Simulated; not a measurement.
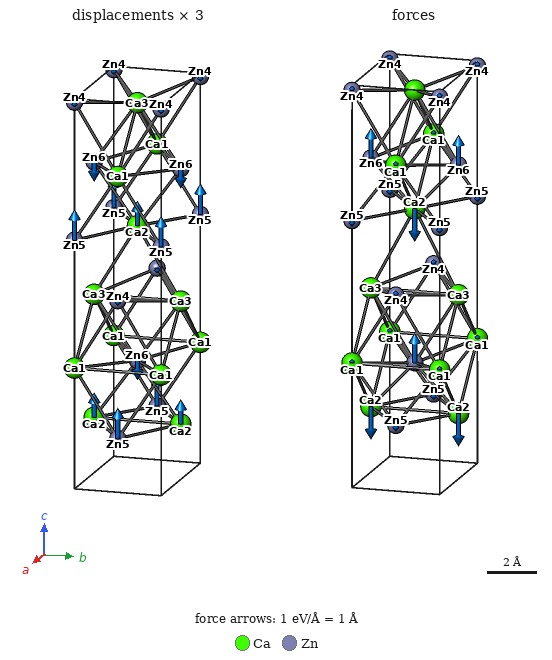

Left: a symmetric starting cell of CaZn (made from another compound by putting Zn in place of Mg), with blue arrows for the displacements applied to it (without the part that the change of the cell carries along). Right: the displaced structure with the computed forces. Besides, the cell is strained by +3.2 % along c, +1.2 % along b, −3.8 % along a (volume +0.5 %). Style: ball-and-stick. Shown: the conventional cell (2 times the calculation's cell), slightly off an axis. Lengths and directions refer to the drawn axes.

These are results of DFT PBE, scalar-relativistic, plane waves, PAW, not measurements. Settings: plane-wave cutoff 420 eV; k-point mesh 8 × 10 × 10; occupations gaussian; smearing width 0.1 eV; no spin polarisation.

> Describe the distortion and the response.

Atoms are displaced by up to 0.44 Å (root mean square over those that move 0.32 Å) relative to the cell: Ca2 0.35 Å along +c, Zn5 0.44 Å along +c. No relaxation follows. The starting cell wasn't computed here and needn't be at equilibrium, so the pressure needn't be due to the change alone. The pressure is −1.2 GPa (not all of it need come from the change, since the unchanged cell can be under pressure at this level too). The principal stresses (compression positive) are −0.3 GPa along b, −1.0 GPa along c, −2.3 GPa along a. The largest force is 1.4 eV/Å, on Ca2, along −c. The forces mostly point back along the displacements (cosine −0.80). Near-neighbour distances before and after: Ca–Zn 3.166 → 2.753 Å, Ca–Ca 3.584 → 3.984 Å, Ca–Zn 3.251 → 3.572 Å, Ca–Zn 3.406 → 3.130 Å. The space group stays Amm2 (No. 38).

Cost: the PBE single point behind this (6 atoms in its input) needed 1.7 min (wall time) on one thread (processor not recorded). The program was a development build.
